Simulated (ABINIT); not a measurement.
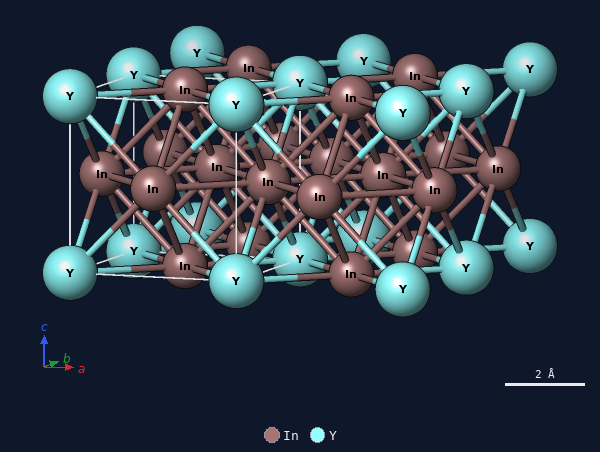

*The structure (ball-and-stick view of the cell of the calculation, repeated 2 × 2 × 1, seen slightly off an axis). An atom can appear more than once, as a periodic image.*

Near neighbours in the periodic cell (some may lie outside the picture): In has 8 In at 3.21 Å and 4 Y at 3.21 Å; Y has 12 In at 3.21 Å.

**Positron calculation, with input and output: YIn3 (part 1 of 2)**

System: YIn3 (Pm-3m, 4 atoms in the cell).
Method: Kohn-Sham DFT of a periodic cell, LDA, JTH PAW LDA v2.0 sp, no spin polarisation (ABINIT 10.8.3).

The structure derives from an entry of the Crystallography Open Database. The geometry was changed: volume scaled by 0.96.

Output:
```
.Version 10.8.3 of ABINIT
 DATASET    1 : space group Pm -3 m (#221); Bravais cP (primitive cubic)
================================================================================
 Values of the parameters that define the memory need for DATASET  1.
     intxc =       0    ionmov =       0      iscf =      17    lmnmax =      18
     lnmax =       6     mgfft =      32  mpssoang =       3    mqgrid =    3001
     natom =       4  nloc_mem =       2    nspden =       1   nspinor =       1
    nsppol =       1      nsym =      48    n1xccc =       1    ntypat =       2
    occopt =       3   xclevel =       1
       mpw =        1955          nfft =       32768          nkpt =          10
 PAW method is used; the additional fine FFT grid is defined by:
   mgfftf=        45    nfftf =     91125
================================================================================
================================================================================

 DATASET    2 : space group Pm -3 m (#221); Bravais cP (primitive cubic)
================================================================================
 Values of the parameters that define the memory need for DATASET  2.
     intxc =       0    ionmov =       0      iscf =      17    lmnmax =      18
     lnmax =       6     mgfft =      32  mpssoang =       3    mqgrid =    3001
     natom =       4  nloc_mem =       2    nspden =       1   nspinor =       1
    nsppol =       1      nsym =      48    n1xccc =       1    ntypat =       2
    occopt =       2   xclevel =       1
       mpw =         968          nfft =       32768          nkpt =           1
 PAW method is used; the additional fine FFT grid is defined by:
   mgfftf=        45    nfftf =     91125
================================================================================
================================================================================

--------------------------------------------------------------------------------
------------- Echo of variables that govern the present computation ------------
--------------------------------------------------------------------------------
 -outvars: echo values of preprocessed input variables --------
            acell      1.0000000000E+00  1.0000000000E+00  1.0000000000E+00 Bohr
              amu      1.14820000E+02  8.89058500E+01
          chkprim           0
      chksymtnons           0
             ecut      1.60000000E+01 Hartree
           getden1          0
           getden2          1
              ixc           7
      ixcpositron1          1
      ixcpositron2         31
           jdtset        1    2
           kptopt1          1
           kptopt2          0
         kptrlatt        4    0    0      0    4    0      0    0    4
          kptrlen1     3.43010253E+01
          kptrlen2     3.00000000E+01
            natom           4
            nband1         14
            nband2          1
           ndtset           2
            ngfft          32      32      32
          ngfftdg          45      45      45
             nkpt1         10
             nkpt2          1
            nline1          4
            nline2         10
           nnsclo1          0
           nnsclo2          2
            nstep          80
             nsym          48
           ntypat           2
           occopt1          3
           occopt2          2
        optforces1          2
        optforces2          0
        optstress1          1
        optstress2          0
        pawecutdg      3.20000000E+01 Hartree
         positron1          0
         positron2          1
           prtden1          1
           prtden2          0
        prtebands           0
           prteig           0
            prtwf           0
            rprim      8.5752563156E+00  0.0000000000E+00  0.0000000000E+00
                       0.0000000000E+00  8.5752563156E+00  0.0000000000E+00
                       0.0000000000E+00  0.0000000000E+00  8.5752563156E+00
           shiftk1     0.00000000E+00  0.00000000E+00  0.00000000E+00
           shiftk2     5.00000000E-01  5.00000000E-01  5.00000000E-01
          spgroup         221
           toldfe1     0.00000000E+00 Hartree
           toldfe2     1.00000000E-07 Hartree
           tolsym      1.00000000E-06
           tolvrs1     1.00000000E-10
           tolvrs2     0.00000000E+00
           tsmear1     7.34986444E-03 Hartree
           tsmear2     1.00000000E-02 Hartree
            typat      1  1  1  2
           useylm           1
           xangst      2.2689151084E+00  2.2689151084E+00  0.0000000000E+00
                       2.2689151084E+00  0.0000000000E+00  2.2689151084E+00
                       0.0000000000E+00  2.2689151084E+00  2.2689151084E+00
                       0.0000000000E+00  0.0000000000E+00  0.0000000000E+00
            xcart      4.2876281578E+00  4.2876281578E+00  0.0000000000E+00
                       4.2876281578E+00  0.0000000000E+00  4.2876281578E+00
                       0.0000000000E+00  4.2876281578E+00  4.2876281578E+00
                       0.0000000000E+00  0.0000000000E+00  0.0000000000E+00
             xred      5.0000000000E-01  5.0000000000E-01  0.0000000000E+00
                       5.0000000000E-01  0.0000000000E+00  5.0000000000E-01
                       0.0000000000E+00  5.0000000000E-01  5.0000000000E-01
                       0.0000000000E+00  0.0000000000E+00  0.0000000000E+00
            znucl       49.00000   39.00000

================================================================================

 chkinp: Checking input parameters for consistency, jdtset=   1.

 chkinp: Checking input parameters for consistency, jdtset=   2.

================================================================================
== DATASET  1 ==================================================================

--- !DatasetInfo
iteration_state: {dtset: 1, }
dimensions: {natom: 4, nkpt: 10, mband: 14, nsppol: 1, nspinor: 1, nspden: 1, mpw: 1955, }
cutoff_energies: {ecut:  16.0, pawecutdg:  32.0, }
electrons: {nelect:   2.00000000E+01, charge:   0.00000000E+00, occopt:   3.00000000E+00, tsmear:   7.34986444E-03, }
meta: {optdriver: 0, ionmov: 0, optcell: 0, iscf: 17, paral_kgb: 0, }
...

 Exchange-correlation functional for the present dataset will be:
  LDA: Perdew-Wang 92 LSD fit to Ceperley-Alder data - ixc=7
  J.P.Perdew and Y.Wang, PRB 45, 13244 (1992)

 Real(R)+Recip(G) space primitive vectors, cartesian coordinates (Bohr,Bohr^-1):
 R(1)=  8.5752563  0.0000000  0.0000000  G(1)=  0.1166146  0.0000000  0.0000000
 R(2)=  0.0000000  8.5752563  0.0000000  G(2)=  0.0000000  0.1166146  0.0000000
 R(3)=  0.0000000  0.0000000  8.5752563  G(3)=  0.0000000  0.0000000  0.1166146
 Unit cell volume ucvol=  6.3058165E+02 bohr^3
 Angles (23,13,12)=  9.00000000E+01  9.00000000E+01  9.00000000E+01 degrees

 Coarse grid specifications (used for wave-functions):

 getcut: wavevector=  0.0000  0.0000  0.0000  ngfft=  32  32  32
         ecut(hartree)=     16.000   => boxcut(ratio)=   2.07242

 Fine grid specifications (used for densities):

 getcut: wavevector=  0.0000  0.0000  0.0000  ngfft=  45  45  45
         ecut(hartree)=     32.000   => boxcut(ratio)=   2.01496

--- Pseudopotential description ------------------------------------------------
- pspini: atom type   1  psp file is ./In.LDA_PW-JTH_sp.xml
 Pseudopotential format is: paw10
 basis_size (lnmax)=  5 (lmn_size= 13), orbitals=   0   0   1   1   2
 Spheres core radius: rc_sph= 2.90115454
 Shapefunction is SIN type: shapef(r)=[sin(pi*r/rshp)/(pi*r/rshp)]**2
 Radius for shape functions =  2.20905649
 Compensation charge density is not taken into account in XC energy/potential

- pspini: atom type   2  psp file is ./Y.LDA_PW-JTH.xml
 Pseudopotential format is: paw10
 basis_size (lnmax)=  6 (lmn_size= 18), orbitals=   0   0   1   1   2   2
 Spheres core radius: rc_sph= 2.22006614
 Shapefunction is BESSEL type: shapef(r,l)=aa(1,l)*jl(q(1,l)*r)+aa(2,l)*jl(q(2,l)*r)
 Radius for shape functions =  1.86063522
 Compensation charge density is not taken into account in XC energy/potential

   1.92166889E+03                                ecore*ucvol(ha*bohr**3)
--------------------------------------------------------------------------------

================================================================================

--- !BeginCycle
iteration_state: {dtset: 1, }
solver: {iscf: 17, nstep: 80, nline: 4, wfoptalg: 10, }
tolerances: {tolvrs: 1.00E-10, }
...

     iter   Etot(hartree)      deltaE(h)  residm     nres2
 ETOT  1  -45.045591805824    -4.505E+01 3.919E-01 2.648E+00
 ETOT  2  -45.353304255609    -3.077E-01 7.150E-03 9.423E-01
 ETOT  3  -45.350451421965     2.853E-03 5.203E-03 2.498E-01
 ETOT  4  -45.349382126327     1.069E-03 9.497E-04 7.056E-03
 ETOT  5  -45.349366704287     1.542E-05 2.941E-04 2.194E-03
 ETOT  6  -45.349357755669     8.949E-06 2.522E-04 4.275E-05
 ETOT  7  -45.349357582962     1.727E-07 6.484E-04 1.516E-06
 ETOT  8  -45.349357587177    -4.215E-09 9.824E-04 5.117E-07
 ETOT  9  -45.349357579012     8.166E-09 1.382E-04 5.499E-08
 ETOT 10  -45.349357579118    -1.057E-10 2.425E-04 3.031E-09
 ETOT 11  -45.349357579323    -2.056E-10 2.297E-05 1.056E-09
 ETOT 12  -45.349357579411    -8.770E-11 3.268E-05 1.066E-11

 At SCF step   12       nres2   =  1.07E-11 < tolvrs=  1.00E-10 =>converged.

 Cartesian components of stress tensor (hartree/bohr^3)
  sigma(1 1)=  1.19412339E-05  sigma(3 2)=  0.00000000E+00
  sigma(2 2)=  1.19412339E-05  sigma(3 1)=  0.00000000E+00
  sigma(3 3)=  1.19412339E-05  sigma(2 1)=  0.00000000E+00

--- !ResultsGS
iteration_state: {dtset: 1, }
comment   : Summary of ground state results
lattice_vectors:
- [  8.5752563,   0.0000000,   0.0000000, ]
- [  0.0000000,   8.5752563,   0.0000000, ]
- [  0.0000000,   0.0000000,   8.5752563, ]
lattice_lengths: [   8.57526,    8.57526,    8.57526, ]
lattice_angles: [ 90.000,  90.000,  90.000, ] # degrees, (23, 13, 12)
lattice_volume:   6.3058165E+02
convergence: {deltae: -8.770E-11, res2:  1.066E-11, residm:  3.268E-05, diffor: null, }
etotal    :  -4.53493576E+01
entropy   :   0.00000000E+00
fermie    :   1.29780290E-01
cartesian_stress_tensor: # hartree/bohr^3
- [  1.19412339E-05,   0.00000000E+00,   0.00000000E+00, ]
- [  0.00000000E+00,   1.19412339E-05,   0.00000000E+00, ]
- [  0.00000000E+00,   0.00000000E+00,   1.19412339E-05, ]
pressure_GPa:  -3.5132E-01
xred      :
- [  5.0000E-01,   5.0000E-01,   0.0000E+00, In]
- [  5.0000E-01,   0.0000E+00,   5.0000E-01, In]
- [  0.0000E+00,   5.0000E-01,   5.0000E-01, In]
- [  0.0000E+00,   0.0000E+00,   0.0000E+00,  Y]
cartesian_forces: # hartree/bohr
- [ -0.00000000E+00,  -0.00000000E+00,  -0.00000000E+00, ]
- [ -0.00000000E+00,  -0.00000000E+00,  -0.00000000E+00, ]
- [ -0.00000000E+00,  -0.00000000E+00,  -0.00000000E+00, ]
- [ -0.00000000E+00,  -0.00000000E+00,  -0.00000000E+00, ]
force_length_stats: {min:   0.00000000E+00, max:   0.00000000E+00, mean:   0.00000000E+00, }
...

 Integrated electronic density in atomic spheres:
 ------------------------------------------------
 Atom  Sphere_radius  Integrated_density
    1        2.90115          2.26125344
    2        2.90115          2.26125344
    3        2.90115          2.26125344
    4        2.22007          8.11487297

================================================================================

 ----iterations are completed or convergence reached----

 Mean square residual over all n,k,spin=   53.382E-08; max=  32.676E-06
 reduced coordinates (array xred) for    4 atoms
       0.500000000000      0.500000000000      0.000000000000
       0.500000000000      0.000000000000      0.500000000000
       0.000000000000      0.500000000000      0.500000000000
       0.000000000000      0.000000000000      0.000000000000
 rms dE/dt=  0.0000E+00; max dE/dt=  0.0000E+00; dE/dt below (all hartree)
    1       0.000000000000      0.000000000000      0.000000000000
    2       0.000000000000      0.000000000000      0.000000000000
    3       0.000000000000      0.000000000000      0.000000000000
    4       0.000000000000      0.000000000000      0.000000000000

 cartesian coordinates (angstrom) at end:
    1      2.26891510840000     2.26891510840000     0.00000000000000
    2      2.26891510840000     0.00000000000000     2.26891510840000
    3      0.00000000000000     2.26891510840000     2.26891510840000
    4      0.00000000000000     0.00000000000000     0.00000000000000

 cartesian forces (hartree/bohr) at end:
    1     -0.00000000000000    -0.00000000000000    -0.00000000000000
    2     -0.00000000000000    -0.00000000000000    -0.00000000000000
    3     -0.00000000000000    -0.00000000000000    -0.00000000000000
    4     -0.00000000000000    -0.00000000000000    -0.00000000000000
 frms,max,avg= 0.0000000E+00 0.0000000E+00   0.000E+00  0.000E+00  0.000E+00 h/b
```

Cost: the ABINIT run behind this (4 atoms in its input) took 6.3 s of wall time on one thread of Intel Xeon 6975P-C (Granite Rapids). Launch command: `abinit run.abi > log 2>&1`. The host was shared with other jobs, which can slow a run.
